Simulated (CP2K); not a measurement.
## MgO: 6 runs along one coordinate

System: MgO (Fm-3m, 2 atoms in the cell).
Method: Kohn-Sham DFT of a periodic cell, r2SCAN, GTH-SCAN with UZH-TZVP basis, no spin polarisation (CP2K 2026.2).

The 6 runs differ only in the geometry, by an even scaling of the cell at fixed fractional positions. The structure derives from a Materials Project entry.

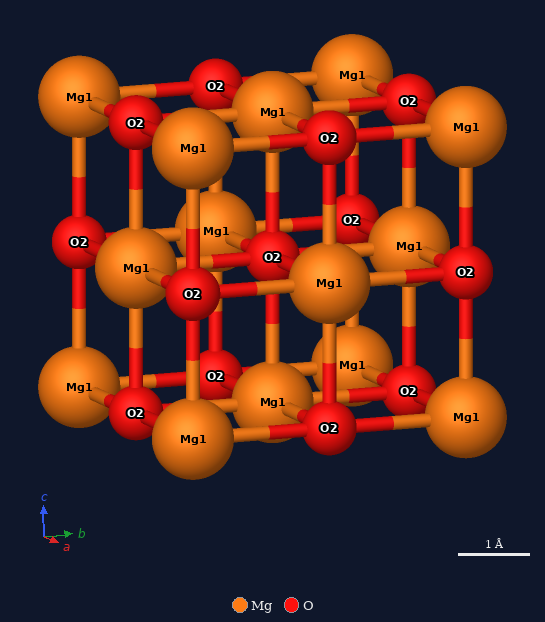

Figure 1. The structure of run 4 (ball-and-stick view of the cell 4 times as large as that of the calculation, set on its symmetry axes, seen slightly off an axis; atoms are numbered from 1 in the order of the input). An atom can appear more than once, as a periodic image.

## Input of run 4
```
&GLOBAL
  PROJECT mgo_eos
  RUN_TYPE ENERGY_FORCE
  PRINT_LEVEL LOW
&END GLOBAL
&FORCE_EVAL
  METHOD QS
  STRESS_TENSOR ANALYTICAL
  &DFT
    BASIS_SET_FILE_NAME BASIS_MOLOPT_UZH
    POTENTIAL_FILE_NAME POTENTIAL_UZH
    WFN_RESTART_FILE_NAME previous-RESTART.kp
    &MGRID
      CUTOFF 1400
      REL_CUTOFF 60
      NGRIDS 5
    &END MGRID
    &QS
      METHOD GPW
      EPS_DEFAULT 1.0E-9
    &END QS
    &KPOINTS
      SCHEME MONKHORST-PACK 11 11 11
      GAMMA_CENTERED T
      SYMMETRY T
      SYMMETRY_BACKEND SPGLIB
    &END KPOINTS
    &SCF
      SCF_GUESS RESTART
      EPS_SCF 1.0E-6
      MAX_SCF 100
      ADDED_MOS 10
      CHOLESKY OFF
      EPS_EIGVAL 1.0E-7
      &DIAGONALIZATION ON
        ALGORITHM STANDARD
      &END DIAGONALIZATION
      &MIXING ON
        METHOD BROYDEN_MIXING
        ALPHA 0.4
        BETA 1.5
        NBUFFER 8
      &END MIXING
      &SMEAR ON
        METHOD FERMI_DIRAC
        ELECTRONIC_TEMPERATURE [K] 580.226
      &END SMEAR
    &END SCF
    &XC
      &XC_FUNCTIONAL
        &MGGA_X_R2SCAN
        &END MGGA_X_R2SCAN
        &MGGA_C_R2SCAN
        &END MGGA_C_R2SCAN
      &END XC_FUNCTIONAL
    &END XC
    &PRINT
      &KPOINTS ON
      &END KPOINTS
      &MULLIKEN ON
      &END MULLIKEN
      &MO ON
        ENERGIES T
        OCCUPATION_NUMBERS T
        &EACH
          QS_SCF 0
        &END EACH
        ADD_LAST NUMERIC
      &END MO
    &END PRINT
  &END DFT
  &SUBSYS
    &CELL
      ABC 2.9852481691 2.9852481690 2.9852481690
      ALPHA_BETA_GAMMA 59.9999999998 60.0000000000 60.0000000004
      PERIODIC XYZ
    &END CELL
    &COORD
      SCALED
      Mg  0.0000000000 0.0000000000 0.0000000000
      O   0.5000000000 0.5000000000 0.5000000000
    &END COORD
    &KIND Mg
      BASIS_SET TZVP-MOLOPT-SCAN-GTH-q10
      POTENTIAL GTH-SCAN-q10
    &END KIND
    &KIND O
      BASIS_SET TZVP-MOLOPT-SCAN-GTH-q6
      POTENTIAL GTH-SCAN-q6
    &END KIND
    &PRINT
      &ATOMIC_COORDINATES ON
      &END ATOMIC_COORDINATES
      &CELL ON
      &END CELL
    &END PRINT
  &END SUBSYS
  &PRINT
    &FORCES ON
    &END FORCES
    &STRESS_TENSOR ON
    &END STRESS_TENSOR
  &END PRINT
&END FORCE_EVAL
```

Command:
```bash
OMP_NUM_THREADS=1 cp2k.psmp -i mgo_eos.inp -o mgo_eos.out
```

Run 3 has the same physical settings and fractional positions; its lattice vectors (Å) are:
```
   2.945704    0.000000    0.000000
   1.472852    2.551054    0.000000
   1.472852    0.850351    2.405157
```

## Results, with one run withheld

| run | volume per atom (Å³) | free energy per atom, from the lowest run given (meV) | pressure (GPa) | gap on the mesh (eV) |
| --- | --- | --- | --- | --- |
| 1 | 8.668 | 40.98 | 17.76 | 6.41 |
| 2 | 8.853 | 23.32 | 12.99 | 6.18 |
| 3 | 9.037 | ? | ? | ? |
| 4 | 9.406 | 0.00 | 1.10 | 5.54 |
| 5 | 9.590 | 0.63 | −2.13 | 5.35 |
| 6 | 9.775 | 4.80 | −5.05 | 5.17 |

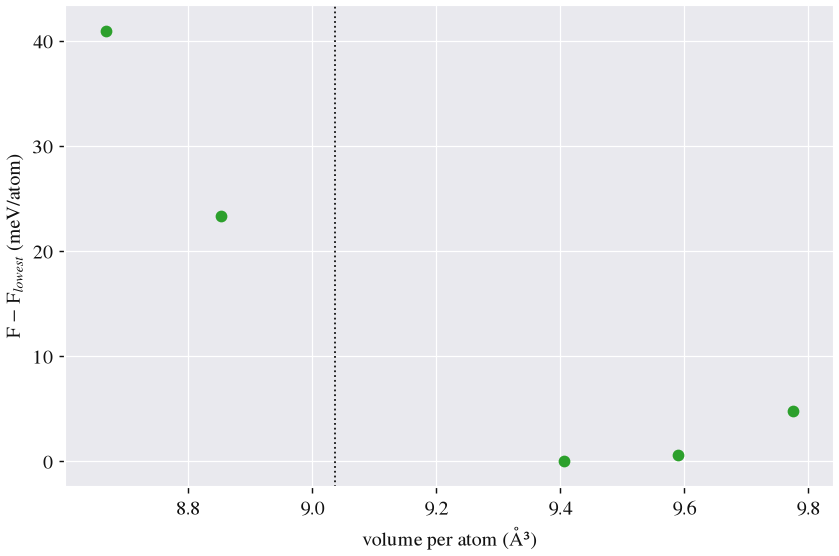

Figure 2. Free energy per atom of the runs given; the dotted line marks run 3.

Estimate the energy of run 3 from the others.

A cubic polynomial in V^(−2/3) (the Birch–Murnaghan form), fitted to the 5 runs given, misses them by at most 0.01 meV per atom. With x = V^(−2/3) − 0.22707 Å⁻², it reads F = 2.7576 + 1632.7 x + 2.2484e+05 x² − 68619 x³ (meV per atom). At run 3 it gives 10.97 meV per atom, and the run itself gives 10.92. The slope of the fit gives a pressure −dF/dV of 8.63 GPa there, and the run prints 8.63 GPa. The fit has its minimum at 9.468 Å³ per atom, where V d²F/dV² gives 169 GPa: the bulk modulus at this level, since symmetry fixes the shape and the positions. The gap on the mesh goes, without turning, from 6.41 eV in run 1 to 5.17 eV in run 6; run 3 has 5.96 eV. These are gaps of this functional on this mesh, which can miss the band edges; they aren't the measured gap.

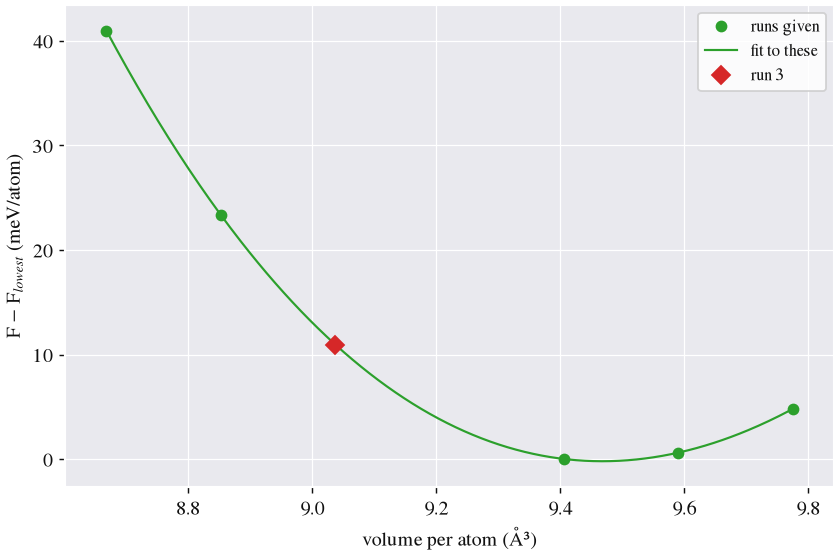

Figure 3. The fit and the withheld run.

## Some lines of the output (run 3)
```
[...]
 MO| Band gap:            0.359642 a.u.          9.786356 eV
 MO| Band gap:            0.379415 a.u.         10.324405 eV
 MO| Band gap:            0.425894 a.u.         11.589167 eV
 MO| Band gap:            0.465373 a.u.         12.663451 eV
 MO| Band gap:            0.475008 a.u.         12.925625 eV
 MO| Band gap:            0.476902 a.u.         12.977156 eV
 MO| Band gap:            0.488222 a.u.         13.285202 eV
 MO| Band gap:            0.505805 a.u.         13.763651 eV
 MO| Band gap:            0.490482 a.u.         13.346706 eV
 MO| Band gap:            0.430079 a.u.         11.703044 eV
 MO| Band gap:            0.379303 a.u.         10.321365 eV
 MO| Band gap:            0.373302 a.u.         10.158072 eV
 MO| Band gap:            0.401831 a.u.         10.934388 eV
 MO| Band gap:            0.440414 a.u.         11.984278 eV
```

Time and hardware: 6 timed runs behind this (r2SCAN single point; inputs of 2 atoms) took 35 to 62 s of wall time each (median 49 s), on one thread of AMD EPYC 9R45 (Zen 5). The hosts were shared with other jobs, which can slow a run.
